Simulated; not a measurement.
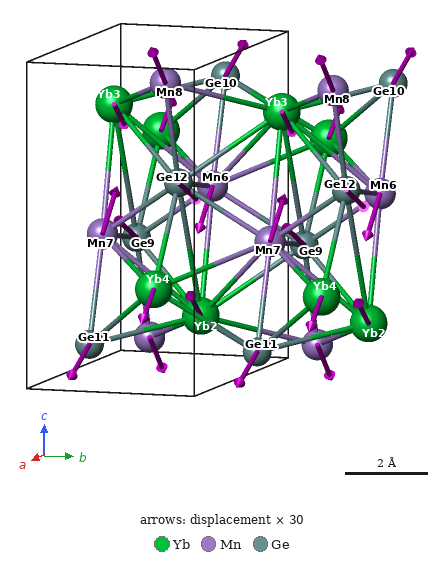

This is a relaxation of solid YbMnGe (set up in Pnma). The starting structure is drawn; purple arrows show the displacements (the part carried along by the change of the cell is left out), magnified 30 times.

A ball-and-stick model of the cell of the calculation, repeated 1 × 2 × 1 with one cell outlined, seen slightly off an axis.

All numbers below come from an electronic-structure code, DFT PBE, scalar-relativistic, plane waves, PAW. (plane-wave cutoff 420 eV; k-point mesh 4 × 8 × 4; occupations gaussian; smearing width 0.05 eV; collinear spin; cell and atoms relaxed; force threshold 0.005 eV/Å; at most 80 steps)

Question: Describe the change and its energy.

Answer: The energy falls by 34.5 meV per atom in 5 accepted moves (7 points after the start). The largest force component goes from 0.28 to 0.0023 eV/Å. Pressure: −3.83 GPa at the start and −0.01 GPa at the end. The line search rejected the trial step at point 2 of the run. The SCF was repeated once at an unchanged geometry on a basis and grid sized afresh for the cell, which shifted the energy by 0.5 meV per atom at most. The largest moves relative to the cell, 0.057 Å, are those of Ge atoms. Largest moves by element: Ge 0.057 Å, Mn 0.051 Å, Yb 0.041 Å. The drawn cell changes as follows: a 7.290 → 7.119 Å (−2.4 %), b 4.310 → 4.210 Å (−2.3 %), c 8.041 → 7.633 Å (−5.1 %); the volume changes by −9.5 %. Near-neighbour distances that change, for instance: Ge–Yb 3.910 → 3.652 Å, Mn–Yb 3.204 → 2.991 Å, Ge–Mn 2.665 → 2.513 Å, Mn–Yb 3.192 → 3.063 Å. The space group stays Pnma (No. 62). The run may lie on a higher electronic state than the lowest, so the end point isn't shown to be the ground-state structure. The run took 8.7 min on 8 threads of Arm Neoverse V2 (shared host), peak memory 3.1 GiB.

Limits of the set-up: 4f states are treated without a Hubbard U.
